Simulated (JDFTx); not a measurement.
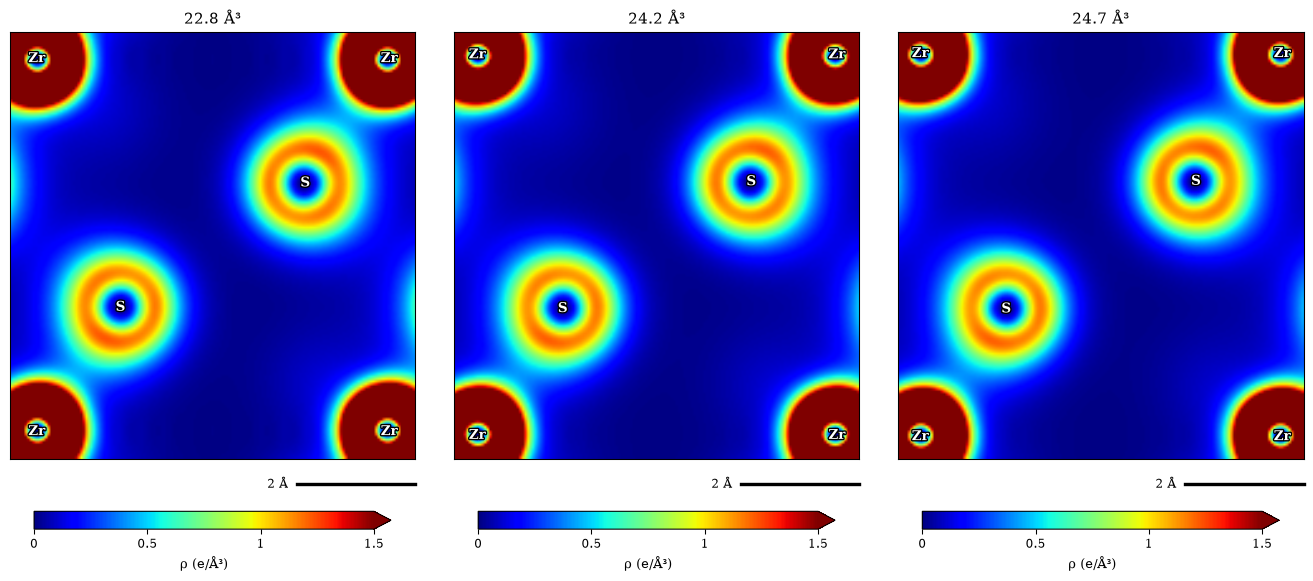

ZrS2. The valence electron density of cells scaled evenly to different volumes (given per atom above each panel), on the (110) plane of each (indices in the axes of the cell below), at one length scale and on one colour scale.

A structure from a database of computed crystals, not necessarily the ambient phase.

All numbers below come from Kohn-Sham DFT of a periodic cell, PBE, PseudoDojo-SR-PBE-0.5-standard (JDFTx 1.7.0 (patched build)).

The largest cell:

```
Zr S
1.0
     3.76378    0.00000    0.00000
    -1.88189    3.25953    0.00000
     0.00000    0.00000    6.15956
Zr S
1 2
Cartesian
  0.0000 0.0000 0.0000
  0.0000 2.1730 1.4654
  1.8819 1.0865 4.6941
```

| volume (Å³/atom) | Zr–S contact in the plane (Å) | ρ at its midpoint (e/Å³) | pressure (GPa) | gap on the mesh (eV) | 
| --- | --- | --- | --- | --- |
| 22.81 | 2.536 | 0.456 | 4.5 | 1.03 | 
| 23.29 | 2.553 | ? | ? | ? | 
| 24.24 | 2.588 | 0.421 | −1.2 | 1.06 | 
| 24.71 | 2.604 | 0.411 | −2.7 | 1.07 | 
| 25.19 | 2.621 | 0.400 | −4.1 | 1.07 | 

**Estimate the missing row, and compare with the calculation.**

Over the known rows ln ρ falls by 1.54 per Å of Zr–S distance (a least-squares line), which gives 0.444 e/Å³ at 2.553 Å; the calculation gives 0.444 e/Å³. For the pressure, a straight line in volume between the neighbouring rows gives 2.6 GPa; the calculation gives 2.4. For the gap on the mesh, a straight line in volume between the neighbouring rows gives 1.04 eV; the calculation gives 1.04.

Timing: 5 timed runs behind this (PBE equation of state; inputs of 3 atoms) needed 2.7 to 4 min of wall time each (median 3.2 min), on one thread of Arm Neoverse V1. Launch command: `jdftx -c 1 -i ZrS2.in -o ZrS2.out`. The hosts were shared, so the times are rough.
